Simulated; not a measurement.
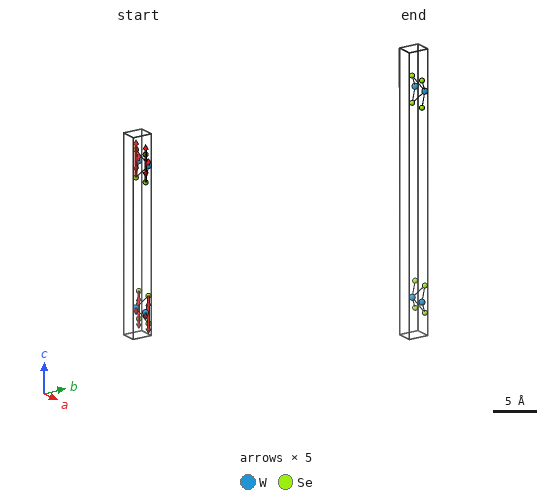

The structure of solid WSe₂ (set up in P-3m1) before (left) and after (right) a relaxation, at one scale. The red arrows give the displacements (the part carried along by the change of the cell is left out), magnified 5 times.

The picture is a ball-and-stick view of the cell of the calculation, repeated 2 × 1 × 1 with one cell outlined, seen slightly off an axis.

Case: relaxed at -2 GPa.

The calculation used DFT r2SCAN, scalar-relativistic, plane waves, PAW. Settings: plane-wave cutoff 500 eV; k-point mesh 12 × 12 × 2; occupations gaussian; smearing width 0.02 eV; target pressure -2 GPa; no spin polarisation; cell and atoms relaxed; force threshold 0.008 eV/Å; at most 50 steps.

### Summarise the run.

The run was cut off at its time limit before the program reported convergence, but its last step already meets the force threshold: the largest component is 0.0021 eV/Å against 0.008 eV/Å. The pressure is within 0.01 GPa of its target. The largest moves relative to the cell, 0.92 Å, are those of Se atoms. By element the largest moves are Se 0.92 Å, W 0.18 Å. The drawn cell changes as follows: a = b 3.336 → 3.389 Å (+1.6 %), c 24.237 → 34.447 Å (+42.1 %); the volume changes by +46.7 %. Among the angles between lasting bonds that change: Se–W–Se 81.9° → 79.8°. The space group stays P-3m1 (No. 164). Over 11 accepted moves (12 points after the start) the energy rises by 0.320 eV per cell of the calculation. With the target pressure of -2 GPa, the enthalpy E + pV changes by −1.042 eV per cell of the calculation. The largest force component goes from 0.32 to 0.0021 eV/Å. Pressure: −1.38 GPa at the start and −1.99 GPa at the end. The line search rejected the trial step at point 11 of the run, counted from 0.

Limits of the set-up: without a dispersion correction the spacing of layers or molecules that only dispersion holds together is unreliable.

Time and hardware: the run behind this (6 atoms in its input) was stopped at its time limit after 12 min of wall time on one thread of Arm Neoverse V2, with a peak memory of 1.2 GiB. The command was `dft run input.yaml --threads 1 --pin off --max-ram 2560MiB --backend cpu --events-out ev --progress --plain --runs-dir out`. The host was shared, and the program was a development build.
